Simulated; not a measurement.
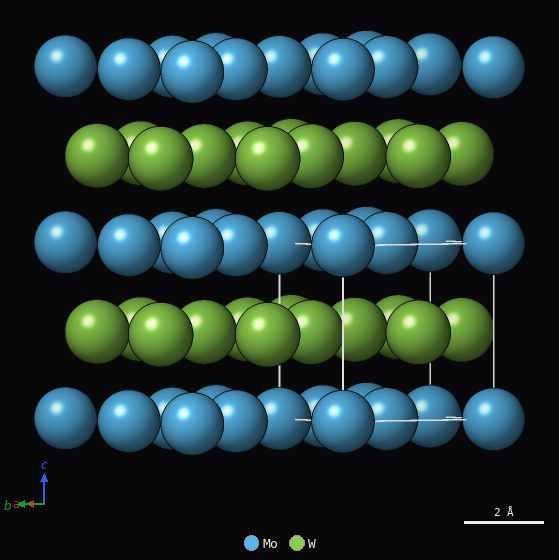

The starting point is a symmetric starting cell of MoW. The picture is a spheres-only view of the conventional cell (2 times the calculation's cell), repeated 2 × 2 × 2 with one cell outlined, seen from a free direction. Lengths and directions refer to the drawn axes.

The calculation used DFT r2SCAN, scalar-relativistic, plane waves, PAW. Settings: plane-wave cutoff 500 eV; k-point mesh 16 × 16 × 10; occupations gaussian; smearing width 0.1 eV; no spin polarisation.

Change: All lengths are scaled by −0.5 % (volume −1.4 %), the atoms keeping their fractional coordinates. No relaxation follows. The starting cell wasn't computed here and needn't be at equilibrium, so pressure and forces aren't due to the change alone.

What does the calculation give for the changed structure?

Answer. Among the bonded contacts that change: Mo–W 2.743 → 2.731 Å, W–W 2.736 → 2.723 Å, Mo–Mo 2.736 → 2.723 Å. The space group stays Cmmm (No. 65). The pressure is 3.2 GPa (not all of it need come from the change, since the unchanged cell can be under pressure at this level too). The principal stresses (compression positive) are 3.8 GPa along a, 3.6 GPa along b, 2.4 GPa along c. All forces vanish by symmetry.

The r2SCAN single point behind this (2 atoms in its input) needed 30 s (wall time) on one thread (processor not recorded). The program was a development build.
